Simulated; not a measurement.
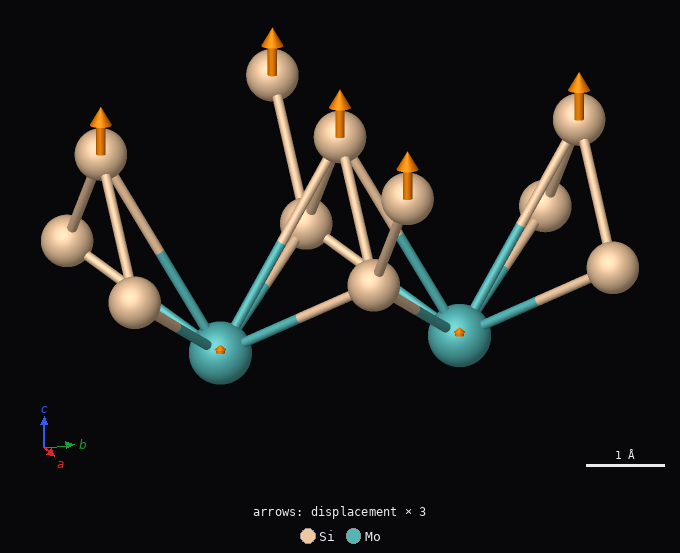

This is a constrained relaxation of a slab of composition Si5Mo2 (cut from the I4/mmm phase). The starting structure is drawn; orange arrows show the displacements, 3 times their true length.

A ball-and-stick model of the atoms within 4.2 Å of the atom that moves most (axes of the 3 × 3 repeat of the cell, outlined in the plane, without the vacuum), seen slightly off an axis.

Case: Si put at a bridge Si-Si site. The slab is the (0 0 1) face of Si2Mo with Si on it. 3 atoms are held fixed.

The calculation used DFT PBEsol, scalar-relativistic, plane waves, PAW.

Input
```yaml
crystal:
  lattice:
    - [3.19007017, 0.0, 0.0]
    - [0.0, 3.19007017, 0.0]
    - [0.0, 0.0, 25.4908154018]
  atoms:
    - { symbol: Si, position: [0.0, 0.0, 0.3334534367] }
    - { symbol: Mo, position: [0.5, 0.5, 0.38406232] }
    - { symbol: Si, position: [0.0, 0.0, 0.4346712031] }
    - { symbol: Si, position: [0.5, 0.5, 0.4840219182] }
    - { symbol: Mo, position: [0.0, 0.0, 0.5352171648] }
    - { symbol: Si, position: [0.5, 0.5, 0.5820857042] }
    - { symbol: Si, position: [0.0, 0.5, 0.6432842173] }
basis:
  ecutwfc: 420
kpoints:
  mp_grid: { grid: [9, 9, 1] }
hamiltonian:
  xc: pbesol
scf:
  occupations: { method: gaussian, width: 0.1 }
output:
  forces: true
  eigenvalues: true
  write_density: true
  write_potential: true
  elf: true
  volumetric_format: npy
relax:
  adjacent_minimum: "off"
  f_tol: 0.03
  max_steps: 70
  constraints: [{ sites: [0, 1, 2] }]
efield:
  axis: 3
  dipole_correction: true
  ramp_width: 0.04
```

Run as
```bash
dft run input.yaml --threads 1 --pin off --max-ram 2560MiB --backend cpu --events-out ev --progress --plain --runs-dir out
```

> Atoms of which element are displaced furthest, and by how much?

Silicon: up to 0.21 Å, against 0.04 Å for molybdenum.

> What did the optimiser do to the structure, and how much energy did it gain?

Over 3 geometry steps the energy falls by 0.151 eV per cell of the calculation. The largest force component left free by the constraints goes from 1.6 to 0.021 eV/Å. The atom that moves furthest is Si7 (0.21 Å along the normal (+c)). By element the largest moves are Si 0.21 Å, Mo 0.04 Å. The cell doesn't change. Near-neighbour distances that change, for instance: Mo5–Si7 3.183 → 3.336 Å, Si6–Si7 2.231 → 2.370 Å, Mo5–Si6 2.553 → 2.545 Å. Bond angles that change, for instance: Si6–Si7–Si6 91.3° → 84.6°.

Limits of the set-up: the periodic images lie only 3.2 Å apart, so the values are limited by the cell's size.

Run time: the PBEsol relaxation behind this (7 atoms in its input) needed 47 s of wall time on one thread of Intel Xeon Platinum 8559C (Emerald Rapids), with a peak memory of 0.58 GiB. The host was shared, and the program was a development build.
